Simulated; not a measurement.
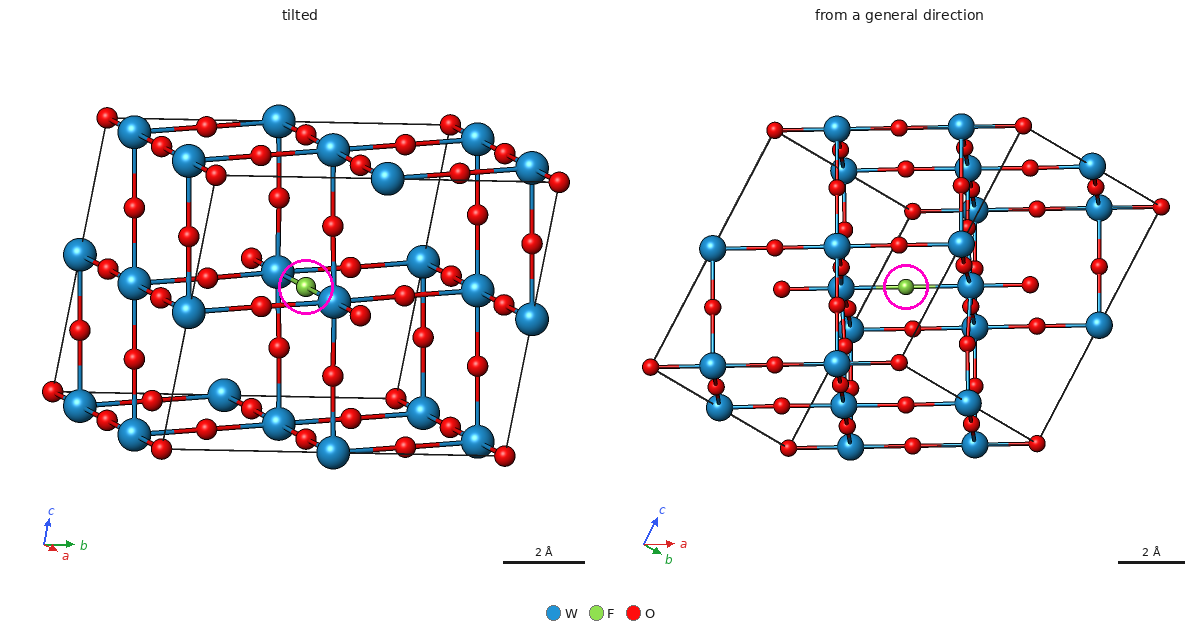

Structure drawing (ball-and-stick), viewed slightly off an axis and from a general direction. Thin lines show the supercell, with boundary atoms drawn in all their periodic places. The host is WO₃, in a cell of 32 sites, and the cell is neutral. A ring marks the defect's site.

**Which defect is modelled here, and what are its neighbours?**

Fluorine on an oxygen site (a substitutional impurity). It is bonded to two W in a linear arrangement at about 2.0 Å.

The atoms were relaxed in the host's cell with the program, DFT PBE+U, scalar-relativistic, plane waves, PAW.

Time and hardware: a run of the PBE+U relaxation behind this (32 atoms in its input) took 2.2 min on 4 threads of Arm Neoverse N1, with a peak memory of 1.8 GiB. The machine was shared, so the time is rough. The program was a development build.
